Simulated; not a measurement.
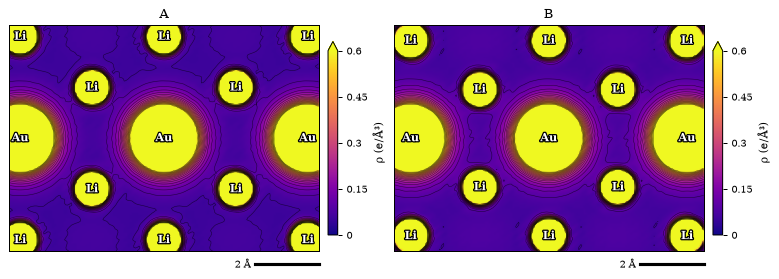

Li$_{3}$Au. The valence charge density (pseudo) of two cells that differ in size, on the (11̄0) plane of each (indices in the axes of the calculation cell), at one length scale and on one colour scale; one has 14.7 and the other 16.6 Å³ an atom.

Theory: Kohn-Sham DFT of a periodic cell, PBE, built-in PAW.

Question: Which is the denser cell? Describe the effect of the change.

Answer: Panel B is the smaller cell, by 11 % in volume. From the larger cell to the smaller, the shortest Li–Au contact goes from 2.78 to 2.67 Å, and the density at its midpoint from 0.21 to 0.26 e/Å³; Li–Li goes from 2.78 to 2.67 Å, and the density at its midpoint from 0.05 to 0.06 e/Å³; the pressure goes from −1.9 to 2.3 GPa.

Of two timed runs behind this (PBE single point; inputs of 4 atoms), the shorter needed 0.93 s of wall time and the longer 1.1 s, on 2 threads of Arm Neoverse V1. The hosts were shared, and the program was a development build.
